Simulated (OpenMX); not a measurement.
## A series of single points on TiMo

System: TiMo (2 atoms in the cell).
Method: Kohn-Sham DFT of a periodic cell, PBE, OpenMX 2013 PBE set, no spin polarisation (OpenMX 3.8.5).

The 7 runs differ only in the geometry, by an even scaling of the cell at fixed fractional positions. The structure derives from a Materials Project entry.

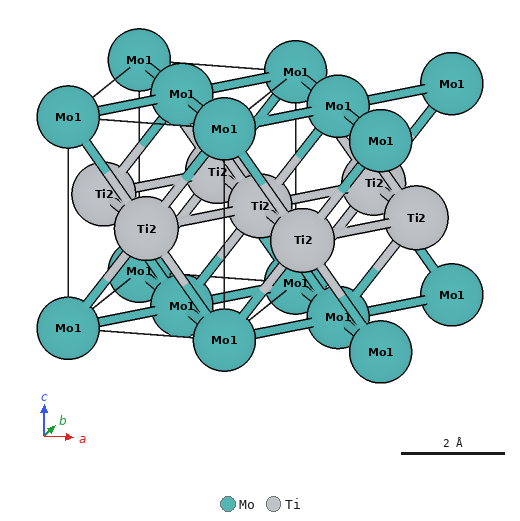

Figure 1. The structure of run 4 (ball-and-stick view of the cell 2 times as large as that of the calculation, set on its symmetry axes, repeated 2 × 1 × 1, seen slightly off an axis; atoms are numbered from 1 in the order of the input). An atom can appear more than once, as a periodic image.

### Input of run 4
```
System.CurrrentDirectory             ./
System.Name                          TiMo
DATA.PATH                            ./DFT_DATA13
level.of.stdout                      1
level.of.fileout                     0
Species.Number                       2
<Definition.of.Atomic.Species
  Mo  Mo7.0-s3p2d2           Mo_PBE13
  Ti  Ti7.0-s3p2d2           Ti_PBE13
Definition.of.Atomic.Species>

Atoms.Number                         2
Atoms.SpeciesAndCoordinates.Unit     FRAC
<Atoms.SpeciesAndCoordinates
    1  Mo    0.0000000000    0.0000000000    0.0000000000   7.000  7.000
    2  Ti    0.5000000000    0.5000000000    0.5000000000   6.000  6.000
Atoms.SpeciesAndCoordinates>

Atoms.UnitVectors.Unit               Ang
<Atoms.UnitVectors
     1.5935720000   -2.3604228448    0.0000000000
     1.5935720000    2.3604228448    0.0000000000
     0.0000000000    0.0000000000    4.2507215034
Atoms.UnitVectors>

scf.XcType                           GGA-PBE
scf.SpinPolarization                 off
scf.ElectronicTemperature            580.226
scf.energycutoff                     400.0
scf.maxIter                          100
scf.EigenvalueSolver                 band
scf.Kgrid                            11 11 7
scf.Mixing.Type                      rmm-diisk
scf.Init.Mixing.Weight               0.05
scf.Min.Mixing.Weight                0.001
scf.Max.Mixing.Weight                0.3
scf.Mixing.History                   25
scf.Mixing.StartPulay                8
scf.criterion                        1.0e-8
scf.stress.tensor                    on
MD.Type                              nomd
```

Command:
```bash
openmx TiMo.dat -nt 1 > TiMo.std
```

Lattice vectors (Å) and fractional positions of run 4:
```
   1.593572   -2.360423    0.000000
   1.593572    2.360423    0.000000
   0.000000    0.000000    4.250722
Mo  0.000000  0.000000  0.000000
Ti  0.500000  0.500000  0.500000
```

Run 5 has the same physical settings and fractional positions; its lattice vectors (Å) are:
```
   1.604126   -2.376055    0.000000
   1.604126    2.376055    0.000000
   0.000000    0.000000    4.278873
```

### Results, with one run withheld

```tsv
run	volume per atom (Å³)	free energy per atom, from the lowest run given (meV)
1	15.030	48.25
2	15.350	23.07
3	15.669	7.24
4	15.989	0.00
5	16.309	?
6	16.629	7.87
7	16.948	21.70
```

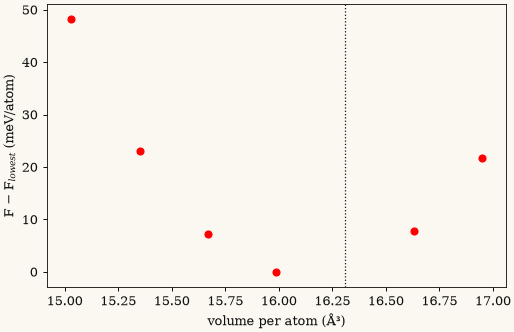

Figure 2. Free energy per atom of the runs given; the dotted line marks run 5.

What should run 5 give?

A cubic polynomial in V^(−2/3) (the Birch–Murnaghan form), fitted to the 6 runs given, misses them by at most 0.04 meV per atom. With x = V^(−2/3) − 0.15807 Å⁻², it reads F = 0.99264 + 2450.6 x + 8.6229e+05 x² − 4.4387e+05 x³ (meV per atom). At run 5 it gives 0.41 meV per atom, and the run itself gives 0.40. The fit has its minimum at 16.129 Å³ per atom, where V d²F/dV² gives 187 GPa. Cell shape and fractional positions are held, so this is the stiffness under even scaling; the relaxed bulk modulus wasn't computed.

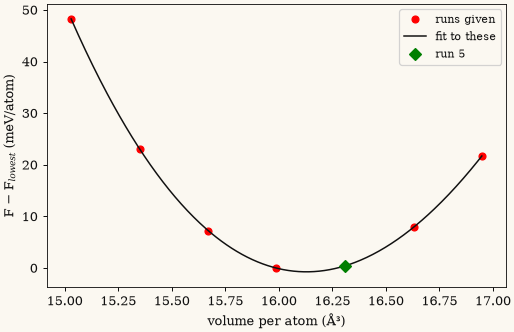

Figure 3. The fit and the withheld run.

### Some lines of the output (run 5)
```
[...]
  Cell_Volume =    220.115601717542 (Bohr^3)
        Total energy (Hartree) at MD = 1
   kloop=0
   kloop=1
   kloop=423
```

Notes: With a small basis of atomic orbitals these values can differ much from converged plane-wave results.

Timing: 7 timed runs behind this (PBE single point; inputs of 2 atoms) took 83 s to 1.7 min of wall time each (median 94 s), on one thread of AMD EPYC 9R45 (Zen 5). The hosts were shared with other jobs, which can slow a run.
